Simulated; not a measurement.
**Single-point calculation of KNbO3**

System: KNbO3 (5 atoms in the cell).
Method: DFT, LDA, PAW with the program's default frozen-core files, scalar-relativistic; levels and slopes on a fine mesh, independent-particle optical spectra, no spin polarisation.

The structure derives from a Materials Project entry. It belongs to a series of runs on one base structure; here: PAW files in place of LAPW. Figures and captions count atoms from 1; the log counts them from 0 in places.

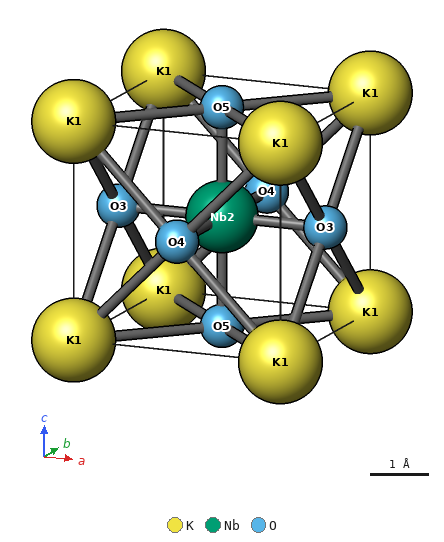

Figure 1. The structure (ball-and-stick view of the cell of the calculation, seen slightly off an axis; atoms are numbered from 1 in the order of the input).

Input
```yaml
crystal:
  lattice:
    - [3.95353655501, 0.0, 0.0]
    - [0.0, 3.95353655501, 0.0]
    - [0.0, 0.0, 3.95353655501]
  atoms:
    - { symbol: K, position: [0.0, 0.0, 0.0] }
    - { symbol: Nb, position: [0.5, 0.5, 0.5] }
    - { symbol: O, position: [0.0, 0.5, 0.5] }
    - { symbol: O, position: [0.5, 0.0, 0.5] }
    - { symbol: O, position: [0.5, 0.5, 0.0] }
kpoints:
  mp_grid: { grid: [6, 6, 6] }
scf:
  occupations: { method: fixed }
hamiltonian:
  xc: lda
  pseudopotentials: { kind: paw }
output:
  forces: true
  stress: true
  eigenvalues: true
  eigenstates:
    nscf_kmesh: { grid: [8, 8, 8] }
    de_dk: true
    e_range: [-9, 11.55152568128]
  optics:
    e_range: [0, 25]
    de: 0.2
    sigma: 0.15
    bands: { spectra_wanted_up_to: 25 }
    nscf_kmesh: { grid: [8, 8, 8] }
checkpoint:
  write: ck
  write_wavefunctions: false
```

Machine: 2 threads of Arm Neoverse V1, 24 GiB of memory available, shared host.

Run as:
```bash
dft run input.yaml --threads 2 --pin off --max-ram 6144MiB --backend cpu --events-out ev --progress --plain --runs-dir out
```

The program's output
```
Engine: dft, aarch64-unknown-linux-gnu
Pseudopotentials: kind: paw
Pseudopotential: K, paw, valence charge 9, recommended cutoff 420 eV (normal), K.paw
Pseudopotential: Nb, paw, valence charge 13, recommended cutoff 420 eV (normal), Nb.paw
Pseudopotential: O, paw, valence charge 6, recommended cutoff 420 eV (normal), O.paw
Functional definition: SPW92
  exchange = slater_x
  correlation = pw_c
Crystal: 5 atoms, lattice volume = 61.796 Å³
Basis set: ecut = 420 eV, 1213 PW (Γ)
Bands: 25, of which v1, the nominal top of the filled ones, is band 20 counted from 1 (19 counted from 0)
Symmetry: 48 space group operations
Space group: Pm-3m (ITA 221), of the structure as read, at distance tolerance 4.0e-5 Å
k-points: 20 of 216
Non-local potential: K, projectors of the file, l = 0: 3, l = 1: 2, l = 2: 2
Non-local potential: Nb, projectors of the file, l = 0: 3, l = 1: 2, l = 2: 2, l = 3: 1
Non-local potential: O, projectors of the file, l = 0: 2, l = 1: 2, l = 2: 1
PAW form: soft (Blöchl's): semilocal exchange-correlation on the pseudo side does not see the compensation charge
PAW frozen core: K, regenerated for the run's functional, and the local potential with it (the file was generated under x = pbe(κ = 0.804, μ = 0.2195149727645171), c = pbe(β = 0.06672455060314922))
PAW frozen core: Nb, regenerated for the run's functional, and the local potential with it (the file was generated under x = pbe(κ = 0.804, μ = 0.2195149727645171), c = pbe(β = 0.06672455060314922))
PAW frozen core: O, regenerated for the run's functional, and the local potential with it (the file was generated under x = pbe(κ = 0.804, μ = 0.2195149727645171), c = pbe(β = 0.06672455060314922))
PAW one-centre angular grid: K, 110 points (default); XC on 64 Gauss nodes
PAW one-centre angular grid: Nb, 590 points (default); XC on 64 Gauss nodes
PAW one-centre angular grid: O, 110 points (default); XC on 64 Gauss nodes
Initial density: superposition of atomic densities (neutral atoms: chi_scale 0, normalization atom), corrected by the library's trained network
Initial wavefunctions: pseudopotential atomic-orbital guess
Functional: x = slater, c = lda
SCF iter   1: F=—  HF=-7610.330897 eV  |F-HF|=—  |Δ(HF+E_count)|=         —  Δρ=1.82e-2  dr2=1.81e-1  ethr=1.77e-3  ⟨swp⟩=4.5  Hψ=2115  notcnv=0  defer=49
preconditioner: auto → Resta (q_TF=auto, 2.538 Å⁻¹)  ε∞=5.3  [insulator: Δε(μ)=1.299 eV  Ē_g=12.436 eV  n_scr=18 (ndim 8)  ℏωp=25.9 eV  f_vac=0.016  ε∞_Penn≈5.3]
SCF iter   2: F=—  HF=-7610.294783 eV  |F-HF|=—  |Δ(HF+E_count)|=   3.61e-2  Δρ=6.96e-3  dr2=2.15e-2  ethr=4.53e-4  ⟨swp⟩=2.1  Hψ=887  notcnv=0  defer=49
SCF iter   3: F=—  HF=-7610.290288 eV  |F-HF|=—  |Δ(HF+E_count)|=   4.49e-3  Δρ=2.86e-3  dr2=3.37e-3  ethr=5.38e-5  ⟨swp⟩=2.0  Hψ=744  notcnv=0  defer=53
SCF iter   4: F=—  HF=-7610.289286 eV  |F-HF|=—  |Δ(HF+E_count)|=   1.00e-3  Δρ=3.74e-4  dr2=6.77e-5  ethr=8.43e-6  ⟨swp⟩=2.2  Hψ=808  notcnv=0  defer=53
SCF iter   5: F=—  HF=-7610.289290 eV  |F-HF|=—  |Δ(HF+E_count)|=   3.68e-6  Δρ=6.10e-5  dr2=3.70e-6  ethr=1.69e-7  ⟨swp⟩=1.8  Hψ=583  notcnv=0  defer=20
SCF iter   6: F=—  HF=-7610.289287 eV  |F-HF|=—  |Δ(HF+E_count)|=   2.49e-6  Δρ=2.11e-5  dr2=3.57e-7  ethr=9.26e-9  ⟨swp⟩=2.1  Hψ=685  notcnv=0  defer=20
SCF iter   7: F=—  HF=-7610.289287 eV  |F-HF|=—  |Δ(HF+E_count)|=   2.09e-8  Δρ=3.60e-6  dr2=9.02e-9  ethr=8.92e-10  ⟨swp⟩=2.5  Hψ=783  notcnv=0  defer=20
SCF iter   8: F=—  HF=-7610.289287 eV  |F-HF|=—  |Δ(HF+E_count)|=   1.13e-9  Δρ=8.41e-7  dr2=2.33e-10  ethr=2.26e-11  ⟨swp⟩=2.0  Hψ=722  notcnv=0  defer=20
SCF iter   9: F=—  HF=-7610.289287 eV  |F-HF|=—  |Δ(HF+E_count)|=  1.82e-11  Δρ=1.66e-7  dr2=1.43e-11  ethr=1.00e-12  ⟨swp⟩=2.0  Hψ=797  notcnv=0  defer=20
SCF iter  10: F=-7610.289287 eV  HF=-7610.289287 eV  |F-HF|=1.82e-12  |Δ(HF+E_count)|=    0.00e0  Δρ=2.08e-8  dr2=2.54e-13  ethr=1.00e-12  ⟨swp⟩=10.8  Hψ=2573  notcnv=0
SCF 1 converged in 10 iterations: F = -7610.289287 eV  dr2 = 2.54e-13
  greatest PAW one-centre occupation: 0.998 electrons in one spin orbital (limit 2), on the Nb atom at site 1 (counted from 0), in its partial waves of l = 0
```

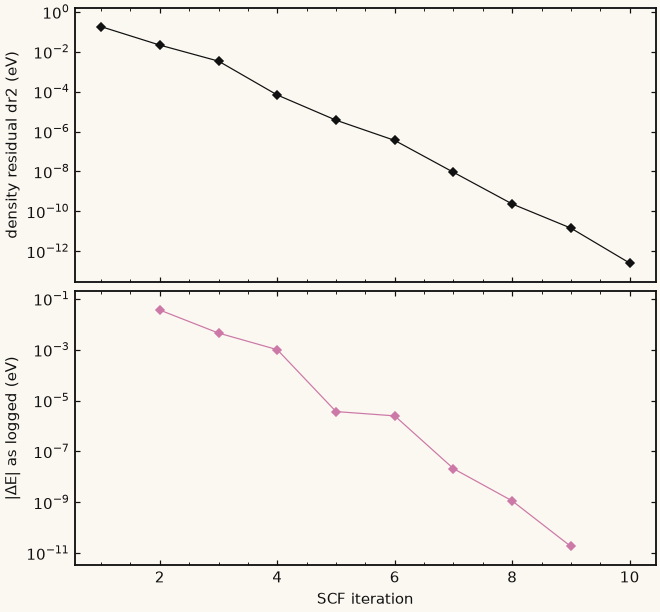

Figure 2. Convergence of the self-consistent field: density residual dr2 and size of the energy change against the SCF iteration. The residual falls at every step.

```
NSCF: frozen V_eff on 35 k-points
Optics k sum: 0 of 35 k-points
Optics k sum: 2 of 35 k-points
Optics k sum: 4 of 35 k-points
Optics k sum: 6 of 35 k-points
Optics k sum: 7 of 35 k-points
Optics k sum: 9 of 35 k-points
Optics k sum: 11 of 35 k-points
Optics k sum: 13 of 35 k-points
Optics k sum: 14 of 35 k-points
Optics k sum: 16 of 35 k-points
Optics k sum: 18 of 35 k-points
Optics k sum: 20 of 35 k-points
Optics k sum: 21 of 35 k-points
Optics k sum: 23 of 35 k-points
Optics k sum: 25 of 35 k-points
Optics k sum: 27 of 35 k-points
Optics k sum: 28 of 35 k-points
Optics k sum: 30 of 35 k-points
Optics k sum: 32 of 35 k-points
Optics k sum: 34 of 35 k-points
Optics k sum: 35 of 35 k-points
Optics k sum: 0 of 35 k-points
Optics k sum: 2 of 35 k-points
Optics k sum: 4 of 35 k-points
Optics k sum: 6 of 35 k-points
Optics k sum: 7 of 35 k-points
Optics k sum: 9 of 35 k-points
Optics k sum: 11 of 35 k-points
Optics k sum: 13 of 35 k-points
Optics k sum: 14 of 35 k-points
Optics k sum: 16 of 35 k-points
Optics k sum: 18 of 35 k-points
Optics k sum: 20 of 35 k-points
Optics k sum: 21 of 35 k-points
Optics k sum: 23 of 35 k-points
Optics k sum: 25 of 35 k-points
Optics k sum: 27 of 35 k-points
Optics k sum: 28 of 35 k-points
Optics k sum: 30 of 35 k-points
Optics k sum: 32 of 35 k-points
Optics k sum: 34 of 35 k-points
Optics k sum: 35 of 35 k-points
NSCF: frozen V_eff on 35 k-points
output.optics: what the bands over the 64 summed would add to eps1, eps2 and the energy-loss function is held between a lower and an upper bound (6 Lanczos steps). eps1, eps2 and their loss function (loss_summed_bands) are given on every row as the summed bands alone make them. Along an axis, on a row where the two bounds hold the loss function to about 1 % of the greater of itself and 0.5 % of |1/eps|, its cell (loss_completed) is given, with the completed eps1 and eps2 that it is formed of (a cell that is left empty reads nan in the table and null in the record). The two bounds hold it so along every axis on all 126 rows up to 25.000 eV. The run works to bound the rows up to 25.000 eV and no higher ones: a peak of the loss function over that energy may be left empty with no warning. To have the run work for it, set output.optics.bands.spectra_wanted_up_to to a higher energy. perfect_screening_sum, loss_f_sum_n_eff and, beside carriers, perfect_screening_limit are those of loss_summed_bands: over the bounded function the two sums would run over rows that are not all bounded, and lack what the bands left out lay past the top of the energy grid. Bounded is said of the bands left out alone, which are those that the basis at basis.ecutwfc holds: it says nothing of that cutoff, of the k-point mesh, of what the sum inside its cells errs by (eps2_relative_error), of the factors of all_electron_strengths, nor of how far the SCF is converged. The bands left out are taken at the k-points, and what their mean over the points' cells stands off that by is in neither bound: the run's estimate of it, which the test of a row counts in, is 0.03 % of |eps| at the most among the values given; where the mean stood off by over 0.5 % the points' spread read 0.1 to 3 times that
SCF converged after 10 iterations
Free energy (F): -7610.289287 eV
Harris-Foulkes:  -7610.289287 eV  (|F-HF|=1.82e-12)
Internal energy: -7610.289287 eV  (E = F + TS)
E sigma→0 (E₀):  -7610.289287 eV
Fermi energy:    8.534551 eV
--- Per-component energies (eV) ---
  E_band       = -212.266418
  E_kinetic    = 1174.709916
  E_local      = -2335.388559  (includes V_loc(G=0)·N_el)
  E_nonlocal   = 283.365016
  E_hartree    = 786.620669
  E_xc         = -526.965862
  E_vxc        = -658.490703  (∫ρ·V_xc dr)
  E_paw        = -4147.466455  (= ΣΔE_a)
  E_vpaw       = -249.710858  (= ΣTr[D̂ρ^β])
  E_aug_tail   = 0.007429  (compensation charges beyond the density's cutoff)
  E_ewald      = -2846.145400
  E_core_change = 0.973959  (= ΣΔE_core)
  E_smearing   = -0.000000  (= −TS)
  E_closure    = 0.000000  (closes the sum)
  Σ components = -7610.289287   (vs F -7610.289287, Δ=0.00e0)
--- Forces (eV/Å), atoms counted from 1 ---
  atom   1  K     -0.00000000     0.00000000    -0.00000000
  atom   2  Nb     0.00000000    -0.00000000    -0.00000000
  atom   3  O      0.00000000     0.00000000    -0.00000000
  atom   4  O      0.00000000    -0.00000000    -0.00000000
  atom   5  O      0.00000000     0.00000000    -0.00000000
  max |Σ_I F_I| component: 8.35e-29 eV/Å
--- Stress (GPa, compression-positive) ---
       -0.005212       0.000000       0.000000
        0.000000      -0.005212       0.000000
        0.000000       0.000000      -0.005212
  P = ⅓ Tr σ = -0.0052 GPa (-0.052 kbar)
--- Band table (eV; the first three rows and the last of 20) ---
  k-point 0: bands = ["-45.9808", "-22.1827", "-22.1827", "-22.1827", "-18.3630", "-8.4585", "-8.0089", "-8.0089", "-2.1281", "-2.1281", "-2.1281", "6.3026", "6.3026", "6.3026", "7.3903", "7.3903", "7.3903", "7.8884", "7.8884", "7.8884", "10.0843", "10.0843", "10.0843", "14.3646", "14.3646"]
  k-point 1: bands = ["-45.9802", "-22.2234", "-22.1812", "-22.1812", "-18.3535", "-8.4139", "-8.0020", "-7.8103", "-2.1175", "-2.1175", "-2.0829", "5.6483", "6.2298", "6.2298", "6.9721", "6.9721", "7.1710", "7.2547", "7.7786", "7.7786", "10.1174", "10.9141", "10.9141", "14.3688", "15.3361"]
  k-point 2: bands = ["-45.9789", "-22.3031", "-22.1781", "-22.1781", "-18.3347", "-8.4370", "-7.9882", "-7.2378", "-2.0963", "-2.0963", "-1.9918", "4.0737", "6.0025", "6.0025", "6.4668", "6.4668", "6.5227", "7.0026", "7.7049", "7.7049", "10.1855", "12.2655", "12.2655", "14.3767", "16.4742"]
  k-point 19: bands = ["-45.9734", "-22.3244", "-22.3244", "-22.3244", "-18.2930", "-6.8701", "-6.8701", "-6.8701", "-2.4455", "-2.4455", "-2.4455", "3.0333", "3.0333", "3.9576", "4.5110", "4.5110", "4.5110", "8.5346", "8.5346", "8.5346", "14.1854", "14.1854", "14.1854", "17.3614", "17.3614"]
--- Fermi surface from the table of eigenstates not read: on its mesh, or on one of the eight of every second point, the electrons fill whole bands (an insulator's do; a metal wants a denser output.eigenstates.nscf_kmesh) ---
```

Results in brief

```csv
quantity,value
outcome,converged
space group (tolerance 0.01 Å),Pm-3m (221)
electrons treated,40
free energy,−7610.2893 eV
Fermi energy,8.535 eV
gap on the k-point mesh,1.55 eV
pressure,−0.01 GPa
largest force (length of the vector),under 0.001 eV/Å
wall time,27 s (CPU time 52 s)
peak memory,0.83 GiB
```
